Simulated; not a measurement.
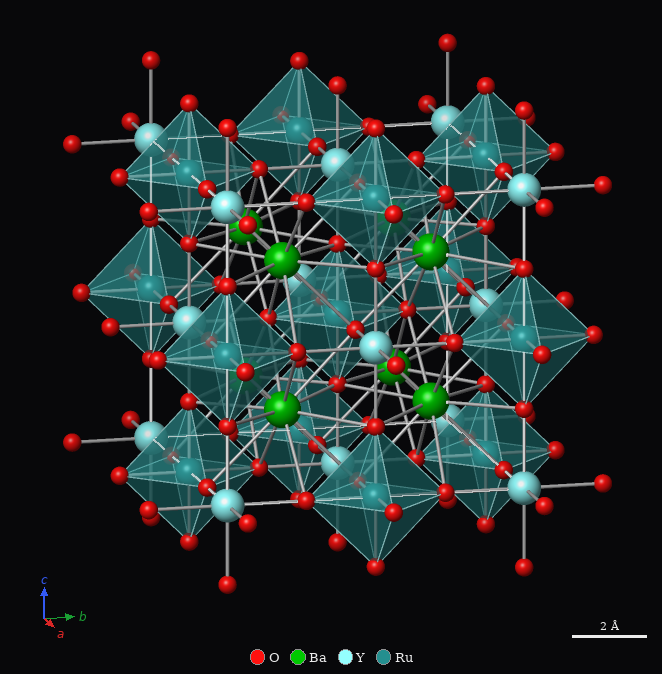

This polyhedral model is shown slightly off an axis. The conventional unit cell is outlined; an atom on or near a face, edge or corner is repeated at each equivalent position. A few atoms beyond the faces are included.

Cell dimensions are a = 8.360 Å, b = 8.360 Å, c = 8.360 Å, α = 90.00°, β = 90.00°, γ = 90.00°.

Pairs joined by sticks: Ba–O up to 3.65 Å, O–Ru up to 2.47 Å, O–Y up to 2.80 Å (cut-off distances).

The composition is Ba2YRuO6.

Question: Lattice type?

Answer: Face-centred cubic.

Question: Which prototype does it follow?

Answer: Double perovskite (elpasolite, K₂NaAlF₆ type).

Question: What is the coordination of Ru?

Answer: Each Ru has six O in an octahedral arrangement at about 2.0 Å.

The geometry is that of a structure as deposited in the Crystallography Open Database, scaled to 100.8 % of the listed volume, without relaxation. It was run through an electronic-structure code as a DFT input.

At this level of theory the cell isn't at rest (stretched, at -4 GPa), so its distances can differ from those at equilibrium, the more so the softer the solid.

Run time: the run behind this (10 atoms in its input) took 87 s of wall time on one thread (processor not recorded). The program was a development build.
